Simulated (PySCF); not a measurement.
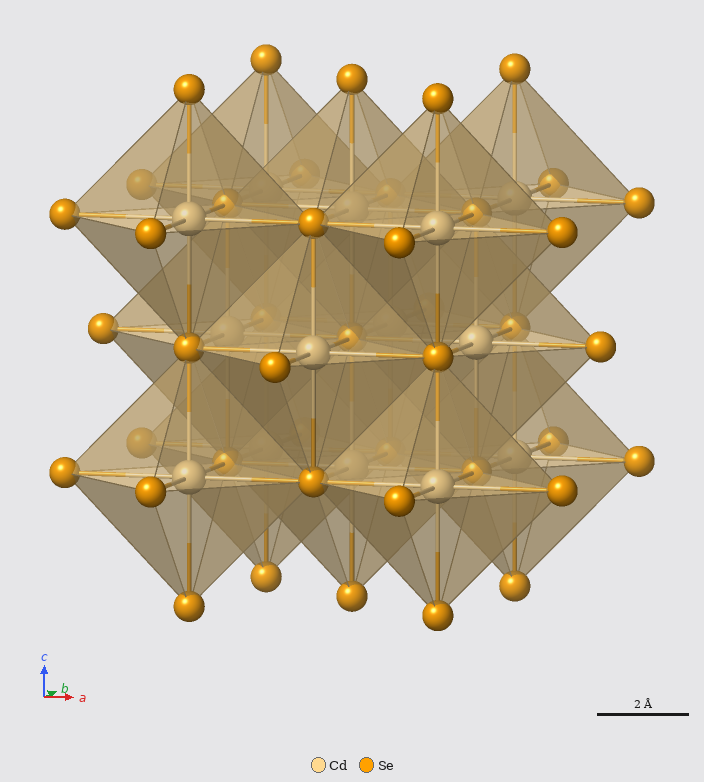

Fig. 1: The structure (polyhedral view of the cell 4 times as large as that of the calculation, set on its symmetry axes, seen slightly off an axis; polyhedra are completed across the faces of the cell). An atom can appear more than once, as a periodic image.

## CdSe: band-structure run (part 1 of 2)

- system: CdSe (Fm-3m, 2 atoms in the cell)
- method: Kohn-Sham DFT of a periodic cell in Gaussian orbitals, LDA, DZVP-MOLOPT-SR/GTH-PBE, no spin polarisation (PySCF 2.14.0)

The structure derives from a Materials Project entry. It belongs to a series of runs on one base structure; here: functional = LDA.

**Input file**
```python
import json
import numpy as np
from pyscf.pbc import gto, scf, dft, df
from pyscf.pbc.tools import pyscf_ase
import spglib
from ase import Atoms
from ase.io import read

conv = read('CdSe.cif')
a, x, z = spglib.find_primitive((conv.cell[:], conv.get_scaled_positions(), conv.numbers), symprec=1e-4)
atoms = Atoms(z, cell=a, scaled_positions=x, pbc=True)
cell = pyscf_ase.cell_from_ase(atoms)
cell.basis = {'Cd': 'DZVP-MOLOPT-SR-GTH-q12', 'Se': 'DZVP-MOLOPT-SR-GTH-q6'}
cell.pseudo = {'Cd': 'GTH-PBE-q12', 'Se': 'GTH-PBE-q6'}
cell.ke_cutoff = 78  # hartree
cell.exp_to_discard = 0.02
cell.precision = 1e-08
cell.max_memory = 5040  # MB
cell.verbose = 4
cell.build()

res = {}
kpts = cell.make_kpts([3, 3, 3])
mf = dft.KRKS(cell, kpts, xc='LDA_X,LDA_C_PW')
mf = mf.multigrid_numint()
mf = mf.smearing(sigma=0.00183747, method='fermi')  # hartree
mf.conv_tol = 1e-07
mf.max_cycle = 60

atoms.calc = pyscf_ase.PySCF(method=mf)
print('ASE energy = %.8f eV' % atoms.get_potential_energy())
mf = atoms.calc.method_scan
res.update(converged=bool(mf.converged), e_tot=mf.e_tot, nelec=cell.nelectron, nao=cell.nao, mesh=list(map(int, cell.mesh)), a=cell.lattice_vectors().tolist(), coords=cell.atom_coords().tolist(),
           mo_energy=[np.real(x).tolist() for x in mf.mo_energy], mo_occ=[np.real(x).tolist() for x in mf.mo_occ])
res.update(e_free=mf.e_free, e_zero=mf.e_zero)
res.update(kpts=cell.get_scaled_kpts(kpts).tolist())
res['parts'] = {k: float(np.real(v)) for k, v in mf.scf_summary.items() if np.isscalar(v)}
json.dump(res, open('results.json', 'w'))
if not mf.converged:
    raise SystemExit('SCF not converged')

print('levels (eV)')
for i, kp in enumerate(res['kpts'][:40]):
    print('k %7.4f %7.4f %7.4f  ' % tuple(kp), ' '.join('%.3f' % (x * 27.211386) for x in res['mo_energy'][i][:14]))

# Mulliken populations
dm, s = np.asarray(mf.make_rdm1()), np.asarray(mf.get_ovlp())
sites = cell.aoslice_by_atom()[:, 2:]
tot = np.einsum('kij,kji->i', dm, s).real / len(kpts)
res['mulliken'] = [cell.atom_charge(i) - tot[a0:a1].sum() for i, (a0, a1) in enumerate(sites)]
print('Mulliken charges', np.round(res['mulliken'], 5))

path = pyscf_ase.bandpath(cell, npoints=40)
scaled = path.kpts
e_kn = mf.get_bands(cell.get_abs_kpts(scaled))[0]
res.update(band_k=np.asarray(scaled).tolist(), bands=np.asarray(e_kn).real.tolist())
for kp, e in zip(scaled, np.asarray(e_kn).real):
    print('k %7.4f %7.4f %7.4f  ' % tuple(kp), ' '.join('%8.3f' % (x * 27.211386) for x in e[:15]))
res['done'] = True
json.dump(res, open('results.json', 'w'))
```

**File CdSe.cif**
```
data_CdSe
_cell_length_a 5.74791600
_cell_length_b 5.74791600
_cell_length_c 5.74791600
_cell_angle_alpha 90.00000000
_cell_angle_beta 90.00000000
_cell_angle_gamma 90.00000000
_space_group_name_H-M_alt 'Fm-3m'
_space_group_name_Hall '-F 4 2 3'
_space_group_IT_number 225
loop_
_space_group_symop_operation_xyz
'x,y,z'
'-x,-y,-z'
'-y,x,z'
'y,-x,-z'
'-x,-y,z'
'x,y,-z'
'y,-x,z'
'-y,x,-z'
'x,-y,-z'
'-x,y,z'
'-y,-x,-z'
'y,x,z'
'-x,y,-z'
'x,-y,z'
'y,x,-z'
'-y,-x,z'
'z,x,y'
'-z,-x,-y'
'z,-y,x'
'-z,y,-x'
'z,-x,-y'
'-z,x,y'
'z,y,-x'
'-z,-y,x'
'-z,x,-y'
'z,-x,y'
'-z,-y,-x'
'z,y,x'
'-z,-x,y'
'z,x,-y'
'-z,y,x'
'z,-y,-x'
'y,z,x'
'-y,-z,-x'
'x,z,-y'
'-x,-z,y'
'-y,z,-x'
'y,-z,x'
'-x,z,y'
'x,-z,-y'
'-y,-z,x'
'y,z,-x'
'-x,-z,-y'
'x,z,y'
'y,-z,-x'
'-y,z,x'
'x,-z,y'
'-x,z,-y'
'x,y+1/2,z+1/2'
'-x,-y+1/2,-z+1/2'
'-y,x+1/2,z+1/2'
'y,-x+1/2,-z+1/2'
'-x,-y+1/2,z+1/2'
'x,y+1/2,-z+1/2'
'y,-x+1/2,z+1/2'
'-y,x+1/2,-z+1/2'
'x,-y+1/2,-z+1/2'
'-x,y+1/2,z+1/2'
'-y,-x+1/2,-z+1/2'
'y,x+1/2,z+1/2'
'-x,y+1/2,-z+1/2'
'x,-y+1/2,z+1/2'
'y,x+1/2,-z+1/2'
'-y,-x+1/2,z+1/2'
'z,x+1/2,y+1/2'
'-z,-x+1/2,-y+1/2'
'z,-y+1/2,x+1/2'
'-z,y+1/2,-x+1/2'
'z,-x+1/2,-y+1/2'
'-z,x+1/2,y+1/2'
'z,y+1/2,-x+1/2'
'-z,-y+1/2,x+1/2'
'-z,x+1/2,-y+1/2'
'z,-x+1/2,y+1/2'
'-z,-y+1/2,-x+1/2'
'z,y+1/2,x+1/2'
'-z,-x+1/2,y+1/2'
'z,x+1/2,-y+1/2'
'-z,y+1/2,x+1/2'
'z,-y+1/2,-x+1/2'
'y,z+1/2,x+1/2'
'-y,-z+1/2,-x+1/2'
'x,z+1/2,-y+1/2'
'-x,-z+1/2,y+1/2'
'-y,z+1/2,-x+1/2'
'y,-z+1/2,x+1/2'
'-x,z+1/2,y+1/2'
'x,-z+1/2,-y+1/2'
'-y,-z+1/2,x+1/2'
'y,z+1/2,-x+1/2'
'-x,-z+1/2,-y+1/2'
'x,z+1/2,y+1/2'
'y,-z+1/2,-x+1/2'
'-y,z+1/2,x+1/2'
'x,-z+1/2,y+1/2'
'-x,z+1/2,-y+1/2'
'x+1/2,y,z+1/2'
'-x+1/2,-y,-z+1/2'
'-y+1/2,x,z+1/2'
'y+1/2,-x,-z+1/2'
'-x+1/2,-y,z+1/2'
'x+1/2,y,-z+1/2'
'y+1/2,-x,z+1/2'
'-y+1/2,x,-z+1/2'
'x+1/2,-y,-z+1/2'
'-x+1/2,y,z+1/2'
'-y+1/2,-x,-z+1/2'
'y+1/2,x,z+1/2'
'-x+1/2,y,-z+1/2'
'x+1/2,-y,z+1/2'
'y+1/2,x,-z+1/2'
'-y+1/2,-x,z+1/2'
'z+1/2,x,y+1/2'
'-z+1/2,-x,-y+1/2'
'z+1/2,-y,x+1/2'
'-z+1/2,y,-x+1/2'
'z+1/2,-x,-y+1/2'
'-z+1/2,x,y+1/2'
'z+1/2,y,-x+1/2'
'-z+1/2,-y,x+1/2'
'-z+1/2,x,-y+1/2'
'z+1/2,-x,y+1/2'
'-z+1/2,-y,-x+1/2'
'z+1/2,y,x+1/2'
'-z+1/2,-x,y+1/2'
'z+1/2,x,-y+1/2'
'-z+1/2,y,x+1/2'
'z+1/2,-y,-x+1/2'
'y+1/2,z,x+1/2'
'-y+1/2,-z,-x+1/2'
'x+1/2,z,-y+1/2'
'-x+1/2,-z,y+1/2'
'-y+1/2,z,-x+1/2'
'y+1/2,-z,x+1/2'
'-x+1/2,z,y+1/2'
'x+1/2,-z,-y+1/2'
'-y+1/2,-z,x+1/2'
'y+1/2,z,-x+1/2'
'-x+1/2,-z,-y+1/2'
'x+1/2,z,y+1/2'
'y+1/2,-z,-x+1/2'
'-y+1/2,z,x+1/2'
'x+1/2,-z,y+1/2'
'-x+1/2,z,-y+1/2'
'x+1/2,y+1/2,z'
'-x+1/2,-y+1/2,-z'
'-y+1/2,x+1/2,z'
'y+1/2,-x+1/2,-z'
'-x+1/2,-y+1/2,z'
'x+1/2,y+1/2,-z'
'y+1/2,-x+1/2,z'
'-y+1/2,x+1/2,-z'
'x+1/2,-y+1/2,-z'
'-x+1/2,y+1/2,z'
'-y+1/2,-x+1/2,-z'
'y+1/2,x+1/2,z'
'-x+1/2,y+1/2,-z'
'x+1/2,-y+1/2,z'
'y+1/2,x+1/2,-z'
'-y+1/2,-x+1/2,z'
'z+1/2,x+1/2,y'
'-z+1/2,-x+1/2,-y'
'z+1/2,-y+1/2,x'
'-z+1/2,y+1/2,-x'
'z+1/2,-x+1/2,-y'
'-z+1/2,x+1/2,y'
'z+1/2,y+1/2,-x'
'-z+1/2,-y+1/2,x'
'-z+1/2,x+1/2,-y'
'z+1/2,-x+1/2,y'
'-z+1/2,-y+1/2,-x'
'z+1/2,y+1/2,x'
'-z+1/2,-x+1/2,y'
'z+1/2,x+1/2,-y'
'-z+1/2,y+1/2,x'
'z+1/2,-y+1/2,-x'
'y+1/2,z+1/2,x'
'-y+1/2,-z+1/2,-x'
'x+1/2,z+1/2,-y'
'-x+1/2,-z+1/2,y'
'-y+1/2,z+1/2,-x'
'y+1/2,-z+1/2,x'
'-x+1/2,z+1/2,y'
'x+1/2,-z+1/2,-y'
'-y+1/2,-z+1/2,x'
'y+1/2,z+1/2,-x'
'-x+1/2,-z+1/2,-y'
'x+1/2,z+1/2,y'
'y+1/2,-z+1/2,-x'
'-y+1/2,z+1/2,x'
'x+1/2,-z+1/2,y'
'-x+1/2,z+1/2,-y'
loop_
_atom_site_label
_atom_site_type_symbol
_atom_site_symmetry_multiplicity
_atom_site_Wyckoff_symbol
_atom_site_fract_x
_atom_site_fract_y
_atom_site_fract_z
_atom_site_occupancy
Cd1 Cd 4 a 0.0000000000 0.0000000000 0.0000000000 1
Se1 Se 4 b 0.5000000000 0.0000000000 0.0000000000 1
```

Run on 4 threads of Arm Neoverse V1, 24 GiB of memory available, shared host.

Launch command:
```bash
OMP_NUM_THREADS=4 python -u run.py > log
```

**Output**
```
Discarded 0 diffused primitive functions, 0 contracted functions

PySCF version 2.14.0

[INPUT] verbose = 4
[INPUT] num. atoms = 2
[INPUT] num. electrons = 18
[INPUT] charge = 0
[INPUT] spin (= nelec alpha-beta = 2S) = 0
[INPUT] symmetry False subgroup None
[INPUT] Mole.unit = angstrom
[INPUT] Symbol           X                Y                Z      unit          X                Y                Z       unit  Magmom
[INPUT]  1 Cd     0.000000000000   0.000000000000   0.000000000000 AA    0.000000000000   0.000000000000   0.000000000000 Bohr   0.0
[INPUT]  2 Se     2.873958000000   2.873958000000   2.873958000000 AA    5.430993513503   5.430993513503   5.430993513503 Bohr   0.0

nuclear repulsion = -45.2125705138728
number of shells = 7
number of NR pGTOs = 116
number of NR cGTOs = 38
basis = {'Cd': 'DZVP-MOLOPT-SR-GTH-q12', 'Se': 'DZVP-MOLOPT-SR-GTH-q6'}
ecp = {}
lattice vectors  a1 [0.000000000, 5.430993514, 5.430993514]
                 a2 [5.430993514, 0.000000000, 5.430993514]
                 a3 [5.430993514, 5.430993514, 0.000000000]
dimension = 3
low_dim_ft_type = None
Cell volume = 320.382
exp_to_discard = 0.02
rcut = 30.34398964423145 (nimgs = [5 5 5])
precision = 1e-08
pseudo = {'Cd': 'GTH-PBE-q12', 'Se': 'GTH-PBE-q6'}
ke_cutoff = 78
    = [33 33 33] mesh (35937 PWs)
Create scanner for <class 'pyscf.pbc.scf.smearing.SmearingKRKS'>
Set new lattice vectors
[[0.       2.873958 2.873958]
 [2.873958 0.       2.873958]
 [2.873958 2.873958 0.      ]]
New geometry
   1 Cd     0.000000000000   0.000000000000   0.000000000000 AA    0.000000000000   0.000000000000   0.000000000000 Bohr
   2 Se     2.873958000000   2.873958000000   2.873958000000 AA    5.430993513503   5.430993513503   5.430993513503 Bohr
Discarded 0 diffused primitive functions, 0 contracted functions

******** <class 'pyscf.scf.hf.SmearingKRKS_Scanner'> ********
method = SmearingKRKS_Scanner
initial guess = minao
damping factor = 0
level_shift factor = 0
DIIS = <class 'pyscf.scf.diis.CDIIS'>
diis_start_cycle = 1
diis_space = 8
diis_damp = 0
SCF conv_tol = 1e-07
SCF conv_tol_grad = None
SCF max_cycles = 60
direct_scf = True
direct_scf_tol = 1e-13

******** PBC SCF flags ********
N kpts = 27
Exchange divergence treatment (exxdiv) = ewald
    madelung (= occupied orbital energy shift) = 0.14070053243833236
    Total energy shift due to Ewald probe charge = -1/2 * Nelec*madelung = -1.26630479194
Smearing method = fermi
DF object = <pyscf.pbc.df.fft.FFTDF object>
XC functionals = LDA_X,LDA_C_PW
small_rho_cutoff = 0
Uniform grid, mesh = [33 33 33]
Set gradient conv threshold to 0.000316228
nelec by numeric integration = 18.000000025035217
init E= -55.444382305299
    sigma = 0.00183747  Optimized mu = 0.273837966461  entropy = 0.142565690191
nelec by numeric integration = 18.000000000013735
    Total E(T) = -55.3721288952549  Free energy = -55.3723908554337  E0 = -55.3722598753443
cycle= 1 E= -55.3721288952549  delta_E= 0.0723  |g|= 0.865  |ddm|=   13
    sigma = 0.00183747  Optimized mu = 0.289602029319  entropy = 0.526079287939
nelec by numeric integration = 18.000000000004277
    Total E(T) = -55.3654821158311  Free energy = -55.3664487707403  E0 = -55.3659654432857
cycle= 2 E= -55.3654821158311  delta_E= 0.00665  |g|= 1.02  |ddm|= 8.14
    sigma = 0.00183747  Optimized mu = 0.272904099554  entropy = 0.281462249108
nelec by numeric integration = 18.000000000004135
    Total E(T) = -55.3846836696191  Free energy = -55.385200848058  E0 = -55.3849422588386
cycle= 3 E= -55.3846836696191  delta_E= -0.0192  |g|= 0.0669  |ddm|= 4.13
    sigma = 0.00183747  Optimized mu = 0.275734234558  entropy = 0.280033576816
nelec by numeric integration = 18.000000000004754
    Total E(T) = -55.3847986259041  Free energy = -55.3853131792005  E0 = -55.3850559025523
cycle= 4 E= -55.3847986259041  delta_E= -0.000115  |g|= 0.00836  |ddm|= 0.316
    sigma = 0.00183747  Optimized mu = 0.2754663965  entropy = 0.280246608484
nelec by numeric integration = 18.00000000000477
    Total E(T) = -55.3847997927981  Free energy = -55.3853147375338  E0 = -55.385057265166
cycle= 5 E= -55.3847997927981  delta_E= -1.17e-06  |g|= 0.000285  |ddm|= 0.0277
    sigma = 0.00183747  Optimized mu = 0.275468960255  entropy = 0.280240942361
nelec by numeric integration = 18.00000000000476
    Total E(T) = -55.3847998046573  Free energy = -55.3853147389817  E0 = -55.3850572718195
cycle= 6 E= -55.3847998046573  delta_E= -1.19e-08  |g|= 3.96e-06  |ddm|= 0.000825
    sigma = 0.00183747  Optimized mu = 0.275469213001  entropy = 0.280240762176
```

The PySCF run behind this (2 atoms in its input) took 2.4 min (wall time) on 4 threads of Arm Neoverse V1. The machine was shared with other jobs, which can slow a run.
